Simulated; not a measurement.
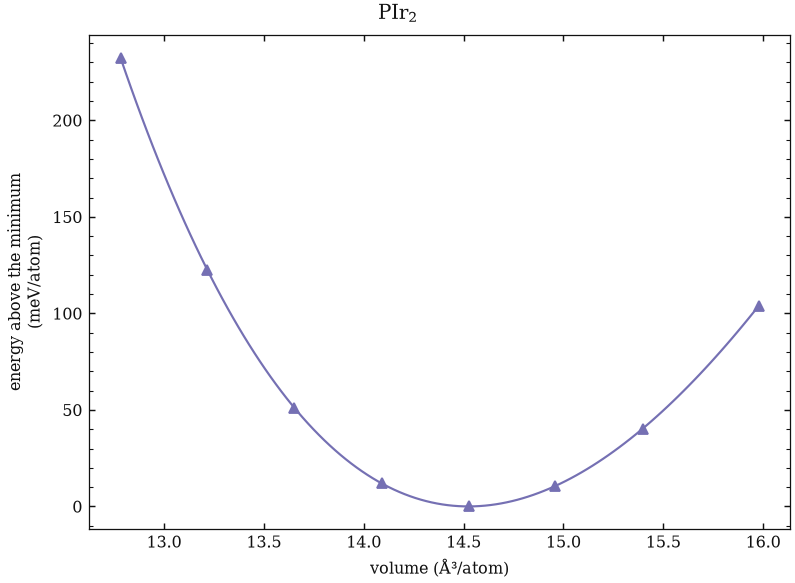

The picture above shows the energy above the minimum against volume for PIr₂, space group Fm-3m (No. 225).

The given structure:
```
P Ir
1.0
     0.00000    2.79296    2.79296
     2.79296    0.00000    2.79296
     2.79296    2.79296    0.00000
P Ir
1 2
Direct
  0.00000 0.00000 0.00000
  0.25000 0.25000 0.25000
  0.75000 0.75000 0.75000
```

Computed with an electronic-structure code: third-order Birch-Murnaghan fit to density functional energies at scaled volumes of the given relaxed cell, shape and atoms relaxed at each volume (as far as symmetry leaves them free); energies count from the fitted minimum; plane waves with PAW datasets, Γ-centred k mesh. Level: PBE, no spin polarisation.

- wave cutoff: 420 eV
- k mesh: 14×14×14
- occupations: Gaussian
- smearing width: 0.1 eV

From this curve and the settings, what does the calculation give for the pressure at the same points?

The pressure falls from 48.47 GPa at volume 12.782 Å³/atom to −20.77 GPa at 15.977 Å³/atom, and changes sign near 14.53 Å³/atom.

```csv
volume (Å³/atom),pressure (GPa)
12.782,48.47
13.217,32.96
13.653,19.97
14.089,9.10
14.525,0.00
14.960,-7.60
15.396,-13.94
15.977,-20.77
```

Wall times with 3 atoms in the input, where recorded: PBE single point (7 runs), 3.9 to 4.5 s each on one thread (processor not recorded); PBE cell relaxation, 9.8 s on 2 threads of Arm Neoverse V2. The times give a sense of scale, and aren't a controlled comparison. Some hosts were shared, and the program was a development build.
